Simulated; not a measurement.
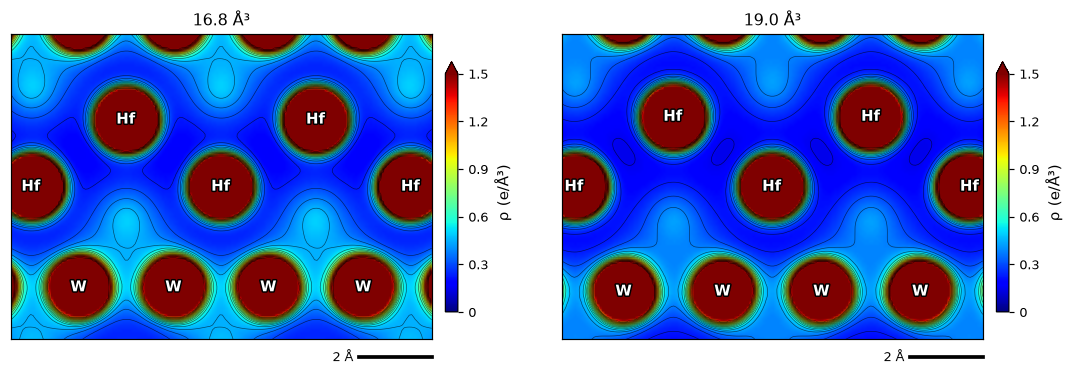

HfW₂. The valence electron density of cells scaled evenly to different volumes (given per atom above each panel), on the (011̄) plane of each (indices in the axes of the cell below), at one length scale and on one colour scale.

These are results of DFT PBE, scalar-relativistic, plane waves, PAW, not measurements.

Core electrons are frozen (PAW), and the valence fields are smoothed inside the atomic spheres.

The largest cell:

```
Hf W
1.0
     0.00000    3.84711    3.84711
     3.84711    0.00000    3.84711
     3.84711    3.84711    0.00000
Hf W
2 4
Direct
  0.50000 0.50000 0.50000
  0.75000 0.75000 0.75000
  0.12500 0.12500 0.12500
  0.62500 0.12500 0.12500
  0.12500 0.12500 0.62500
  0.12500 0.62500 0.12500
```

| volume (Å³/atom) | W–W contact in the plane (Å) | ρ at its midpoint (e/Å³) | pressure (GPa) | 
| --- | --- | --- | --- |
| 16.77 | 2.610 | 0.499 | 24.8 | 
| 18.43 | 2.694 | ? | ? | 
| 18.98 | 2.720 | 0.427 | −6.2 | 

Estimate the missing row, and compare with the calculation.

Over the known rows ln ρ falls by 1.42 per Å of W–W distance (the line through the two), which gives 0.443 e/Å³ at 2.694 Å; the calculation gives 0.443 e/Å³. For the pressure, a straight line in volume between the neighbouring rows gives 1.5 GPa; the calculation gives 0.0, lower because pressure rises ever faster on compression.

Wall time of the runs with 6 atoms in the input: PBE single point (2 runs), 25 to 29 s each; PBE cell relaxation, 2 min. They ran on one thread of Arm Neoverse N1. Launch command: `dft run input.yaml --threads 1 --pin off --max-ram 2560MiB --backend cpu --events-out ev --progress --plain --runs-dir out`. Each time covers all that its run computed. The hosts were shared, so the times are rough. The program was a development build.
